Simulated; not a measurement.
**Run report: Ge, single-point calculation (part 1 of 2)**

System: Ge (slab, 16 atoms in the cell).
Method: DFT PBE+D3(BJ), scalar-relativistic, plane waves, PAW, no spin polarisation.

The structure derives from an entry of the Crystallography Open Database. It belongs to a series of runs on one base structure; here: the slab at its places in the relaxed adsorbed structure. Figures and captions count atoms from 1; the log counts them from 0 in places.

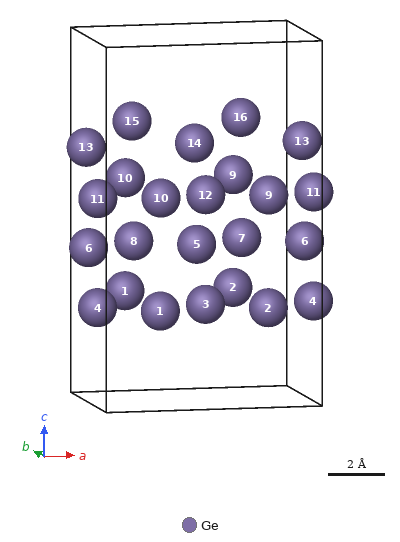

The structure as given in the input (spheres-only view of the cell of the calculation, with the vacuum cut short, seen slightly off an axis; atoms are numbered from 1 in the order of the input).

Summary:

| quantity | value |
| --- | --- |
| outcome | converged |
| electrons treated | 224 |
| free energy | −68716.9788 eV |
| work function, top face | 4.58 eV |
| work function, bottom face | 4.69 eV |
| Fermi energy | −0.690 eV |
| gap on the k-point mesh | none (metallic) |
| work function (upper face) | 4.58 eV |
| largest force (length of the vector) | 0.315 eV/Å |
| hardware | 4 threads of Intel Xeon (Granite Rapids), 12 GiB of memory available, shared host |
| wall time | 13 s (CPU time 52 s) |
| peak memory | 3.1 GiB |

Input file:
```yaml
crystal:
  lattice:
    - [8.0601468051, 0.0, 0.0]
    - [0.0, 5.6993844632, 0.0]
    - [0.0, 0.0, 25.7674101038]
  atoms:
    - { symbol: Ge, position: [0.25, 0.0, 0.3104696967] }
    - { symbol: Ge, position: [0.75, 0.0, 0.3104696967] }
    - { symbol: Ge, position: [0.5, 0.25, 0.3104696967] }
    - { symbol: Ge, position: [0.0, 0.25, 0.3104696967] }
    - { symbol: Ge, position: [0.5, 0.5, 0.3886706759] }
    - { symbol: Ge, position: [0.0, 0.5, 0.3886706759] }
    - { symbol: Ge, position: [0.75, 0.75, 0.3886706759] }
    - { symbol: Ge, position: [0.25, 0.75, 0.3886706759] }
    - { symbol: Ge, position: [0.749508098, -0.0143600591, 0.4713683002] }
    - { symbol: Ge, position: [0.2502806246, -0.0150376661, 0.471745068] }
    - { symbol: Ge, position: [-0.0002939614, 0.2390757038, 0.4660252817] }
    - { symbol: Ge, position: [0.4999507589, 0.2423483527, 0.4666540346] }
    - { symbol: Ge, position: [-0.0020719955, 0.5563629265, 0.5299119896] }
    - { symbol: Ge, position: [0.5006003646, 0.5618265062, 0.5309963413] }
    - { symbol: Ge, position: [0.246744581, 0.7795800646, 0.5583657932] }
    - { symbol: Ge, position: [0.7515434809, 0.7857357336, 0.5585676625] }
basis:
  ecutwfc: 420
kpoints:
  mp_grid: { grid: [3, 4, 1] }
hamiltonian:
  xc: pbe
  dispersion: d3bj
scf:
  occupations: { method: gaussian, width: 0.1 }
output:
  forces: true
  eigenvalues: true
  write_density: true
  volumetric_format: npy
efield:
  axis: 3
  dipole_correction: true
  ramp_width: 0.04
```

Launch command:
```bash
dft run input.yaml --threads 4 --pin off --max-ram 10240MiB --backend cpu --events-out ev --progress --plain --runs-dir out
```

Log:
```
Engine: dft, x86_64-unknown-linux-gnu
Pseudopotentials: kind: paw
Pseudopotential: Ge, paw, valence charge 14, recommended cutoff 420 eV (normal), Ge.paw
Functional definition: PBE
  parameter kappa = 0.804
  parameter beta = 0.06672455060314922
  exchange = pbe_x(kappa = kappa, mu = beta*pi^2/3)
  correlation = pbe_c(beta = beta)
Crystal: 16 atoms, lattice volume = 1183.700 Å³
Basis set: ecut = 420 eV, 23243 PW (Γ), exchange–correlation on 108×80×360 points (8 copies of the dense FFT grid, shifted against one another)
Bands: 135, of which v1, the nominal top of the filled ones, is band 112 counted from 1 (111 counted from 0)
Symmetry: 1 space group operations
Space group: P1 (ITA 1), of the structure as read, at distance tolerance 1.1e-4 Å
k-points: 7 of 12 (time reversal used)
Non-local potential: Ge, projectors of the file, l = 0: 2, l = 1: 2, l = 2: 3, l = 3: 1
PAW form: soft (Blöchl's): semilocal exchange-correlation on the pseudo side does not see the compensation charge
PAW one-centre angular grid: Ge, 590 points (default); XC on 64 Gauss nodes
Initial density: superposition of atomic densities (neutral atoms: chi_scale 0, normalization atom), corrected by the library's trained network
Initial wavefunctions: pseudopotential atomic-orbital guess
Functional: x = pbe(κ = 0.804, μ = 0.2195149727645171), c = pbe(β = 0.06672455060314922)
SCF iter   1: F=—  HF=-68717.004520 eV  |F-HF|=—  |Δ(HF+E_count)|=         —  Δρ=2.02e-3  dr2=2.54e-1  ethr=1.77e-3  p=0.060 e·Å  D=9.16e-3 V/Å  ΔV_dip=-0.24 eV  dr2_dipole=6.32e-2  V_vac-E_F(+/−)=4.46/4.70 eV  ⟨swp⟩=6.0  Hψ=3470  notcnv=0  defer=23
efield: sawtooth ramp at fractional position 0.9145 (placed from the atoms, in the widest stretch of the axis that holds none; the zero of the levels goes with the place), width 0.0400; the density the first Hamiltonian is built on has a dipole p = 0.060 e·Å; the dipole correction subtracts the counter field D = 9.16e-3 V/Å, which shifts the + side's vacuum level by -0.24 eV against the − side's; the planar-averaged density in the ramp window peaks in size at 1.2e-5 e/Å³
preconditioner: auto → LDOS  [metal: Δε(μ)=0.016 eV  Ē_g=21.810 eV  σ=0.100 eV  W_gap=0.09  n_scr=178 (ndim 8)  ℏωp=16.2 eV  f_vac=0.639  D(μ)=15.52/eV (n_scr^D=80)  β→1.0]
SCF iter   2: F=—  HF=-68716.981863 eV  |F-HF|=—  |Δ(HF+E_count)|=   2.27e-2  Δρ=9.34e-4  dr2=3.38e-2  ethr=1.14e-4  p=0.045 e·Å  D=6.92e-3 V/Å  ΔV_dip=-0.18 eV  dr2_dipole=7.58e-3  V_vac-E_F(+/−)=4.52/4.69 eV  ⟨swp⟩=2.0  Hψ=1202  notcnv=0  defer=53
SCF iter   3: F=—  HF=-68716.981240 eV  |F-HF|=—  |Δ(HF+E_count)|=   6.23e-4  Δρ=6.27e-4  dr2=1.20e-2  ethr=1.51e-5  p=0.035 e·Å  D=5.30e-3 V/Å  ΔV_dip=-0.14 eV  dr2_dipole=1.56e-3  V_vac-E_F(+/−)=4.56/4.70 eV  ⟨swp⟩=2.1  Hψ=1300  notcnv=0  defer=53
SCF iter   4: F=—  HF=-68716.978862 eV  |F-HF|=—  |Δ(HF+E_count)|=   2.38e-3  Δρ=2.11e-4  dr2=1.77e-3  ethr=5.34e-6  p=0.031 e·Å  D=4.80e-3 V/Å  ΔV_dip=-0.12 eV  dr2_dipole=2.53e-4  V_vac-E_F(+/−)=4.56/4.69 eV  ⟨swp⟩=2.0  Hψ=1284  notcnv=0  defer=53
SCF iter   5: F=—  HF=-68716.978648 eV  |F-HF|=—  |Δ(HF+E_count)|=   2.14e-4  Δρ=1.03e-4  dr2=3.13e-4  ethr=7.90e-7  p=0.029 e·Å  D=4.43e-3 V/Å  ΔV_dip=-0.11 eV  dr2_dipole=1.41e-5  V_vac-E_F(+/−)=4.57/4.69 eV  ⟨swp⟩=2.0  Hψ=1283  notcnv=0  defer=53
SCF iter   6: F=—  HF=-68716.978637 eV  |F-HF|=—  |Δ(HF+E_count)|=   1.07e-5  Δρ=5.08e-5  dr2=9.33e-5  ethr=1.40e-7  p=0.028 e·Å  D=4.31e-3 V/Å  ΔV_dip=-0.11 eV  dr2_dipole=1.44e-6  V_vac-E_F(+/−)=4.58/4.69 eV  ⟨swp⟩=2.0  Hψ=1287  notcnv=0  defer=53
SCF iter   7: F=—  HF=-68716.978796 eV  |F-HF|=—  |Δ(HF+E_count)|=   1.59e-4  Δρ=1.72e-5  dr2=1.19e-5  ethr=4.17e-8  p=0.028 e·Å  D=4.30e-3 V/Å  ΔV_dip=-0.11 eV  dr2_dipole=4.20e-7  V_vac-E_F(+/−)=4.58/4.69 eV  ⟨swp⟩=2.0  Hψ=1128  notcnv=0  defer=52
SCF iter   8: F=—  HF=-68716.978798 eV  |F-HF|=—  |Δ(HF+E_count)|=   1.90e-6  Δρ=7.14e-6  dr2=2.92e-6  ethr=5.32e-9  p=0.028 e·Å  D=4.31e-3 V/Å  ΔV_dip=-0.11 eV  dr2_dipole=2.86e-7  V_vac-E_F(+/−)=4.58/4.69 eV  ⟨swp⟩=2.0  Hψ=1019  notcnv=0  defer=52
SCF iter   9: F=—  HF=-68716.978798 eV  |F-HF|=—  |Δ(HF+E_count)|=   4.48e-7  Δρ=2.87e-6  dr2=5.28e-7  ethr=1.31e-9  p=0.028 e·Å  D=4.31e-3 V/Å  ΔV_dip=-0.11 eV  dr2_dipole=5.96e-8  V_vac-E_F(+/−)=4.58/4.69 eV  ⟨swp⟩=2.0  Hψ=1046  notcnv=0  defer=52
SCF iter  10: F=—  HF=-68716.978798 eV  |F-HF|=—  |Δ(HF+E_count)|=   1.45e-7  Δρ=1.68e-6  dr2=1.55e-7  ethr=2.36e-10  p=0.028 e·Å  D=4.31e-3 V/Å  ΔV_dip=-0.11 eV  dr2_dipole=3.23e-8  V_vac-E_F(+/−)=4.58/4.69 eV  ⟨swp⟩=3.0  Hψ=1681  notcnv=0  defer=52
SCF iter  11: F=-68716.978798 eV  HF=-68716.978798 eV  |F-HF|=2.54e-8  |Δ(HF+E_count)|=   3.83e-9  Δρ=8.35e-7  dr2=2.22e-8  ethr=4.46e-11  p=0.028 e·Å  D=4.31e-3 V/Å  ΔV_dip=-0.11 eV  dr2_dipole=1.76e-9  V_vac-E_F(+/−)=4.58/4.69 eV  ⟨swp⟩=13.3  Hψ=4057  notcnv=0
SCF 1 converged in 11 iterations: F = -68716.978798 eV  dr2 = 2.22e-8
  greatest PAW one-centre occupation: 0.998 electrons in one spin orbital (limit 2), on the Ge atom at site 15 (counted from 0), in its partial waves of l = 2
```

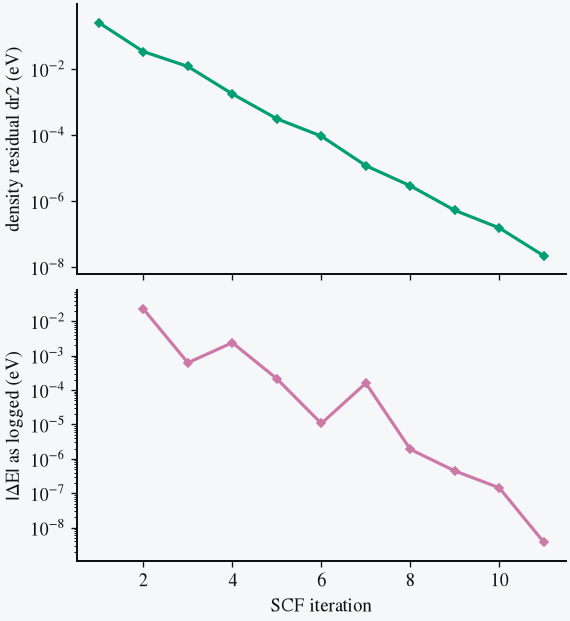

Convergence of the self-consistent field: density residual dr2 and size of the energy change against the SCF iteration. The residual falls at every step.

```
SCF converged after 11 iterations
Free energy (F): -68716.978798 eV
Harris-Foulkes:  -68716.978798 eV  (|F-HF|=2.54e-8)
Internal energy: -68716.899428 eV  (E = F + TS)
E sigma→0 (E₀):  -68716.939113 eV
Entropy (-TS):   -0.079371 eV (-4.961 meV/atom)
Fermi energy:    -0.690368 eV
Dipole field:    D = 0.004282 V/Å  (p = 0.028010 e·Å, saw-weighted, corrected)
Work function:   Φ+ = 4.5779 eV   Φ− = 4.6883 eV
Levels:          The Fermi level and band energies are counted from a zero that moves with the ramp; work functions are not
--- Per-component energies (eV) ---
  E_band       = -4365.562215
  E_kinetic    = 1766.103444
  E_local      = -244188.568738  (includes V_loc(G=0)·N_el)
  E_nonlocal   = 6673.692052
  E_hartree    = 118683.235671
  E_xc         = -1200.573028
  E_vxc        = -1020.791189  (∫ρ·V_xc dr)
  E_paw        = -32293.577730  (= ΣΔE_a)
  E_vpaw       = -4962.609040  (= ΣTr[D̂ρ^β])
  E_aug_tail   = 0.004901  (compensation charges beyond the density's cutoff)
  E_efield     = 0.000060  (sawtooth field / dipole correction)
  E_vefield    = 0.157836  (∫n·V_field dr)
  E_ewald      = 81846.427414
  E_disp       = -3.643472  (pairwise vdW)
  E_smearing   = -0.079371  (= −TS)
  E_closure    = 0.000000  (closes the sum)
  Σ components = -68716.978798   (vs F -68716.978798, Δ=0.00e0)
--- Forces (eV/Å), atoms counted from 1 ---
  atom   1  Ge    -0.00195875     0.10865628     0.08617282
  atom   2  Ge     0.00095485     0.10514267     0.08439634
  atom   3  Ge    -0.00008052    -0.17681759    -0.25833519
  atom   4  Ge     0.00030022    -0.16734939    -0.26707663
  atom   5  Ge    -0.00305213    -0.16176352     0.18251382
  atom   6  Ge     0.00098866    -0.15107943     0.16582510
  atom   7  Ge    -0.01092437     0.20655279    -0.02245192
  atom   8  Ge     0.00929552     0.22036185    -0.00156954
  atom   9  Ge    -0.02381317    -0.03070395     0.00158768
  atom  10  Ge     0.01540211    -0.02013524     0.00381659
  atom  11  Ge     0.01419748    -0.00202464     0.00690796
  atom  12  Ge    -0.00765760     0.03210391     0.04155031
  atom  13  Ge     0.00275020     0.02110897    -0.02212887
  atom  14  Ge    -0.01916887    -0.02905025    -0.08347649
  atom  15  Ge     0.05709379     0.04371492     0.03467095
  atom  16  Ge    -0.03432775     0.00126966     0.04761556
  max |Σ_I F_I| component: 1.85e-5 eV/Å
--- Band table (eV; the first three rows and the last of 7) ---
  k-point 0: bands = ["-25.3281", "-25.3253", "-25.3105", "-25.3057", "-25.3036", "-25.2994", "-25.2893", "-25.2833", "-25.2742", "-25.2642", "-25.2592", "-25.2549", "-25.2512", "-25.2471", "-25.2455", "-25.2242", "-25.2209", "-25.2120", "-25.2099", "-25.2068", "-25.2036", "-25.1971", "-25.1898", "-25.1807", "-25.1734", "-25.1716", "-25.1684", "-25.1675", "-25.1653", "-25.1595", "-25.1433", "-25.1216", "-25.1178", "-25.1170", "-25.1141", "-25.1118", "-25.0973", "-25.0802", "-25.0791", "-25.0782", "-25.0721", "-25.0670", "-25.0630", "-25.0393", "-25.0236", "-25.0196", "-25.0118", "-25.0116", "-25.0067", "-25.0008", "-24.9861", "-24.9632", "-24.9552", "-24.9367", "-24.9069", "-24.8957", "-24.8948", "-24.8914", "-24.8833", "-24.8646", "-24.8580", "-24.8418", "-24.8131", "-24.8041", "-24.7900", "-24.7899", "-24.7730", "-24.7294", "-24.7206", "-24.7064", "-24.6746", "-24.6675", "-24.6613", "-24.6562", "-24.6529", "-24.6486", "-24.6475", "-24.6395", "-24.6349", "-24.6273", "-12.6205", "-11.5476", "-10.8375", "-10.6515", "-10.1584", "-9.6131", "-9.5625", "-9.3756", "-8.6826", "-8.0503", "-8.0406", "-7.2637", "-7.1608", "-7.0624", "-5.1735", "-4.1979", "-4.0388", "-3.8326", "-3.6681", "-3.5057", "-3.0591", "-3.0483", "-2.9580", "-2.7027", "-2.6126", "-2.1766", "-2.0794", "-1.7018", "-1.1172", "-1.1125", "-1.1040", "-0.7137", "-0.5362", "-0.3931", "-0.2464", "0.5796", "0.8328", "1.0142", "1.2338", "1.2781", "1.4915", "1.6298", "1.6531", "1.8631", "2.0430", "2.3644", "2.6294", "2.9295", "3.1895", "3.4401", "3.6385", "3.8739", "3.9083", "3.9272", "4.1447"]
```
